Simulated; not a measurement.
Take the following structure.

```cif
data_structure
_symmetry_space_group_name_H-M 'P 1'
_symmetry_Int_Tables_number 1
_cell_length_a 5.7609
_cell_length_b 5.7609
_cell_length_c 5.7609
_cell_angle_alpha 90.000
_cell_angle_beta 90.000
_cell_angle_gamma 90.000
_cell_volume 191.19
loop_
_atom_site_label
_atom_site_type_symbol
_atom_site_fract_x
_atom_site_fract_y
_atom_site_fract_z
_atom_site_occupancy
Ge1 Ge 0.50000 0.00000 0.50000 1
Ge2 Ge 0.25000 0.25000 0.25000 1
Ge3 Ge 0.50000 0.50000 0.00000 1
Ge4 Ge 0.25000 0.75000 0.75000 1
Ge5 Ge 0.00000 0.00000 0.00000 1
Ge6 Ge 0.75000 0.25000 0.75000 1
Ge7 Ge 0.00000 0.50000 0.50000 1
Ge8 Ge 0.75000 0.75000 0.25000 1
```

Question: Characterise the structure given above.

Answer: The element is germanium. Its lattice is face-centred cubic, its space group Fd-3m (No. 227). The arrangement is known as diamond. The cell holds eight atoms. Ge is linked to four Ge in a tetrahedral arrangement at 2.49 Å. The bonds build a three-dimensional framework.

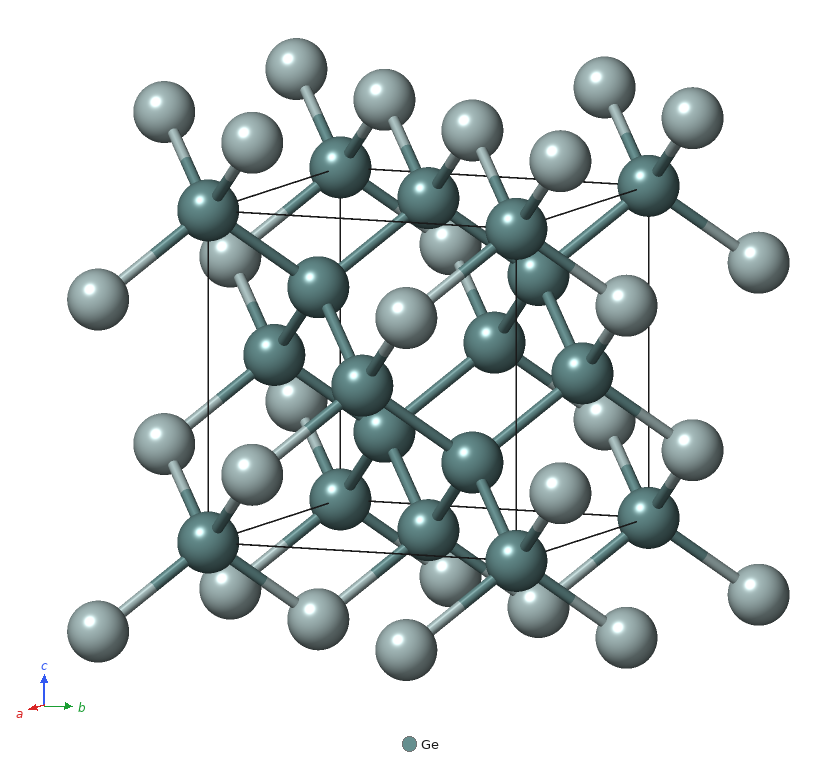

Structure drawing (ball-and-stick), viewed slightly off an axis. One conventional unit cell is framed, with atoms on its boundary repeated. Outside the box, the atoms bonded to those within are drawn, in fainter colours. Colours: germanium teal.

The starting point was a measured structure from the Crystallography Open Database. The cell was then strained or its atoms displaced on purpose. A calculation with the program used it as input.

Timing: the PBEsol single point behind this (2 atoms in its input) took 4.2 s of wall time on 2 threads of Arm Neoverse V2, with a peak memory of 0.41 GiB. The command was `dft run input.yaml --threads 2 --pin off --max-ram 5120MiB --backend cpu --events-out ev --progress --plain --runs-dir out`. The host was shared, so the time is rough. The program was a development build.
